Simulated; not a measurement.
# Calculations on Ag

### Relaxation

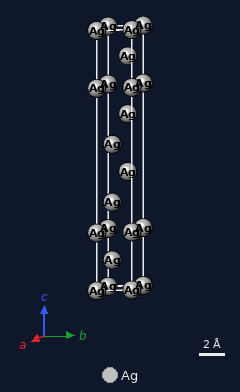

Solid Ag (set up in R-3m), before the relaxation. Style: spheres-only. Shown: the conventional cell (3 times the calculation's cell), slightly off an axis. Lengths and directions refer to the drawn axes.

These are results of an electronic-structure code, DFT PBEsol, scalar-relativistic, plane waves, PAW, not measurements.

The input:
```yaml
crystal:
  lattice:
    - [1.4730471633, 0.8504641762, 7.20465]
    - [-1.4730471633, 0.8504641762, 7.20465]
    - [0.0, -1.7009283525, 7.20465]
  atoms:
    - { symbol: Ag, position: [0.0, 0.0, 0.0] }
    - { symbol: Ag, position: [0.777719, 0.777719, 0.777719] }
    - { symbol: Ag, position: [0.222281, 0.222281, 0.222281] }
basis:
  ecutwfc: 420
kpoints:
  mp_grid: { grid: [18, 18, 18] }
hamiltonian:
  xc: pbesol
scf:
  occupations: { method: gaussian, width: 0.1 }
output:
  forces: true
  stress: true
  eigenvalues: true
relax:
  adjacent_minimum: "off"
  f_tol: 0.005
  max_steps: 80
  cell: { stress_tol: 0.05 }
```

Run as
```bash
dft run input.yaml --threads 1 --pin off --max-ram 2560MiB --backend cpu --events-out ev --progress --plain --runs-dir out
```

> Where does the relaxation end?

Over 3 accepted moves (4 points after the start) the energy falls by 35.0 meV per atom. Largest force component: 0.004 eV/Å at the start, 0.00069 eV/Å at the end. The pressure goes from −7.46 to 0.00 GPa. At 1 point the geometry stayed and the basis and grid were re-selected for the new cell (energy shift of 0.4 meV per atom at most each time). No atom moves by more than 0.005 Å relative to the cell. The drawn cell changes as follows: a = b 2.946 → 2.869 Å (−2.6 %), c 21.614 → 21.059 Å (−2.6 %); the volume changes by −7.6 %. Some distances before and after: Ag1–Ag1 2.946 → 2.869 Å, Ag1–Ag2 2.942 → 2.865 Å. The space group stays R-3m (No. 166). The run took 3.9 min on 1 thread of Intel(R) Xeon(R) Platinum 8488C (Sapphire Rapids) (shared host), peak memory 1 GiB.

History of the run:

| step | E − E(0), meV/atom | largest force component, eV/Å | pressure, GPa | volume, Å³/atom | note |
| --- | --- | --- | --- | --- | --- |
| 0 | 0.00 | 0.0040 | -7.46 | 18.052 |  |
| 1 | -3.29 | 0.0097 | 10.01 | 15.554 |  |
| 2 | -34.34 | 0.0004 | -1.48 | 16.893 |  |
| 3 | -35.42 | 0.0007 | -0.01 | 16.677 |  |
| 4 | -34.99 | 0.0007 | 0.00 | 16.677 | same geometry, new basis |

The end point in the same view:

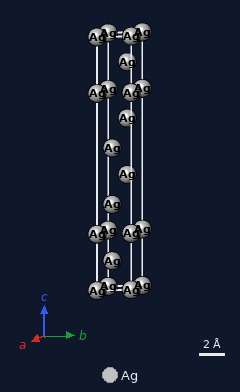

### Relaxation

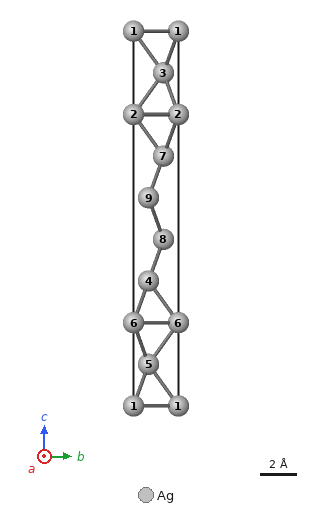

Starting structure of solid Ag (set up in R-3m). The picture is a ball-and-stick view of the cell of the calculation, seen along the a axis.

Case: biaxial strain in the a-b plane of +1.0 %; c and atoms relaxed.

All numbers below come from an electronic-structure code, DFT PBEsol, scalar-relativistic, plane waves, PAW.

The input:
```yaml
crystal:
  lattice:
    - [2.8974285914, 0.0, 0.0]
    - [-1.4487142957, 2.5092467658, 0.0]
    - [0.0, 0.0, 20.9326635428]
  atoms:
    - { symbol: Ag, position: [0.0, 0.0, 0.0] }
    - { symbol: Ag, position: [0.0, 0.0, 0.7776871197] }
    - { symbol: Ag, position: [0.3333333333, 0.6666666667, 0.8889795469] }
    - { symbol: Ag, position: [0.6666666667, 0.3333333333, 0.3333333333] }
    - { symbol: Ag, position: [0.6666666667, 0.3333333333, 0.1110204531] }
    - { symbol: Ag, position: [0.0, 0.0, 0.2223128803] }
    - { symbol: Ag, position: [0.3333333333, 0.6666666667, 0.6666666667] }
    - { symbol: Ag, position: [0.3333333333, 0.6666666667, 0.4443537864] }
    - { symbol: Ag, position: [0.6666666667, 0.3333333333, 0.5556462136] }
basis:
  ecutwfc: 420
kpoints:
  mp_grid: { grid: [12, 12, 2] }
hamiltonian:
  xc: pbesol
scf:
  occupations: { method: gaussian, width: 0.1 }
output:
  forces: true
  stress: true
  eigenvalues: true
relax:
  adjacent_minimum: "off"
  f_tol: 0.008
  max_steps: 40
  cell: { stress_tol: 0.015, fix: [a, b, gamma] }
```

Run as
```bash
dft run input.yaml --threads 1 --pin off --max-ram 2560MiB --backend cpu --events-out ev --progress --plain --runs-dir out
```

> Predict the outcome.

The atoms keep their places relative to the cell (all moves are under 0.005 Å). The drawn cell changes as follows: a = b unchanged at 2.897 Å, c 20.933 → 20.833 Å (−0.5 %); the volume changes by −0.5 %. Near-neighbour distances that change, for instance: Ag1–Ag3 2.863 → 2.854 Å, Ag2–Ag3 2.868 → 2.861 Å. The space group stays R-3m (No. 166). Over 2 accepted moves (3 points after the start) the energy falls by 0.2 meV per atom. Largest force component: 0.0099 eV/Å at the start, 0.00021 eV/Å at the end. The pressure goes from −1.44 to −0.90 GPa. At 1 point the geometry stayed and the basis and grid were re-selected for the new cell (energy shift of less than 0.05 meV per atom at most each time).

### A change

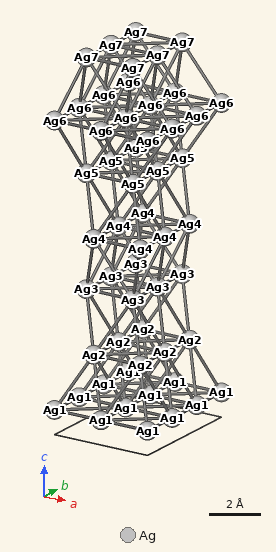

Reference structure: a (0 0 1) slab of Ag as cut from the relaxed bulk. Style: ball-and-stick. Shown: the 2 × 3 repeat of the cell, outlined in the plane, without the vacuum, slightly off an axis.

The calculation used DFT PBEsol, scalar-relativistic, plane waves, PAW. Settings: plane-wave cutoff 420 eV; occupations gaussian; smearing width 0.1 eV; no spin polarisation. The k-mesh is chosen for each cell (12×12×5, 12×12×1).

Now this is done to it. The atoms of the slab are relaxed at the bulk's in-plane cell.

Input
```yaml
crystal:
  lattice:
    - [2.8687411796, 0.0, 0.0]
    - [-1.4343705898, 2.4844027385, 0.0]
    - [0.0, 0.0, 29.039345097]
  atoms:
    - { symbol: Ag, position: [0.0, 0.0, 0.2582702873] }
    - { symbol: Ag, position: [0.6666666667, 0.3333333333, 0.3387811138] }
    - { symbol: Ag, position: [0.3333333333, 0.6666666667, 0.4192919404] }
    - { symbol: Ag, position: [0.6666666667, 0.3333333333, 0.5] }
    - { symbol: Ag, position: [0.3333333333, 0.6666666667, 0.5805108265] }
    - { symbol: Ag, position: [0.0, 0.0, 0.6610216531] }
    - { symbol: Ag, position: [0.3333333333, 0.6666666667, 0.7417297127] }
basis:
  ecutwfc: 420
kpoints:
  mp_grid: { grid: [12, 12, 1] }
hamiltonian:
  xc: pbesol
scf:
  occupations: { method: gaussian, width: 0.1 }
output:
  forces: true
  eigenvalues: true
  write_density: true
  write_potential: true
  elf: true
  volumetric_format: npy
relax:
  adjacent_minimum: "off"
  f_tol: 0.02
  max_steps: 60
efield:
  axis: 3
  dipole_correction: true
  ramp_width: 0.04
```

Command:
```bash
dft run input.yaml --threads 1 --pin off --max-ram 2560MiB --backend cpu --events-out ev --progress --plain --runs-dir out
```

What does the calculation give for the changed structure?

The surface energy (mean of the two faces) falls from 0.99 to 0.99 J/m². The top spacing, between the Ag and Ag planes, goes from 2.34 to 2.34 Å (−0.4 %), the bottom one (Ag to Ag) from 2.34 to 2.33 Å (−0.3 %). The cell stays as it was. The largest move relative to the layer's centre is that of Ag7, 0.022 Å along the normal (−c). Some distances before and after: Ag–Ag 2.868 → 2.854 to 2.870 Å.

### A change

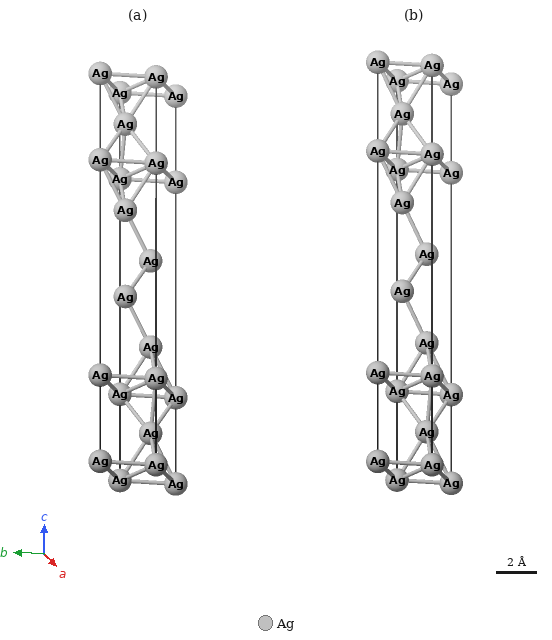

Left: a crystal of Ag (set up in R-3m). Right: the same structure after one change, at the same scale. Style: ball-and-stick. Shown: the cell of the calculation, from a free direction.

All numbers below come from an electronic-structure code, DFT PBEsol, scalar-relativistic, plane waves, PAW. Set-up: plane-wave cutoff 420 eV; k-point mesh 12 × 12 × 2; occupations gaussian; smearing width 0.1 eV; no spin polarisation.

**Which change leads from the left to the right?**

Biaxial strain in the a–b plane, −3.0 %, is applied. The c axis and the atoms are relaxed.

**And its effect?**

Energy change: +24.4 meV per atom. Pressure: 0.1 GPa before, 4.9 GPa after. The principal stresses (compression positive) are 0.0 GPa along c and 7.4 GPa across it. The volume changes by −3.1 %, with a = b 2.869 → 2.783 Å (−3.0 %), c 21.059 → 21.678 Å (+2.9 %). The atoms keep their places relative to the cell (all moves are under 0.005 Å). Some distances before and after: Ag–Ag 2.868 → 2.783 to 2.897 Å. The space group stays R-3m (No. 166).
